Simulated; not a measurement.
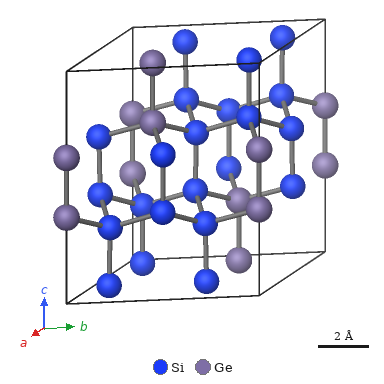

View slightly off an axis, drawn as a ball-and-stick model. One conventional unit cell is outlined, and atoms on its boundary appear in each equivalent place.

The composition is Si$_{3}$Ge.

Question: Describe the coordination of Ge.

Answer: Three Si and one Ge in a tetrahedral arrangement (about 2.4 Å to Si, 2.5 Å to Ge).

Question: What does the coordination shell of Si look like?

Answer: Three Si and one Ge in a tetrahedral arrangement (about 2.4 Å to Si, 2.4 Å to Ge).

Question: What is the topology of the bonding, in broad terms?

Answer: The bonds build a three-dimensional framework.

Origin of the cell: a structure listed in the Materials Project, with elements exchanged, so it need not be a known form of the compound. Atoms and cell were optimised with the program, DFT PBE, scalar-relativistic, plane waves, PAW.

The PBE cell relaxation behind this (8 atoms in its input) took 18 s of wall time on one thread of AMD EPYC 9R45 (Zen 5), with a peak memory of 0.51 GiB. The host was shared, and the program was a development build.
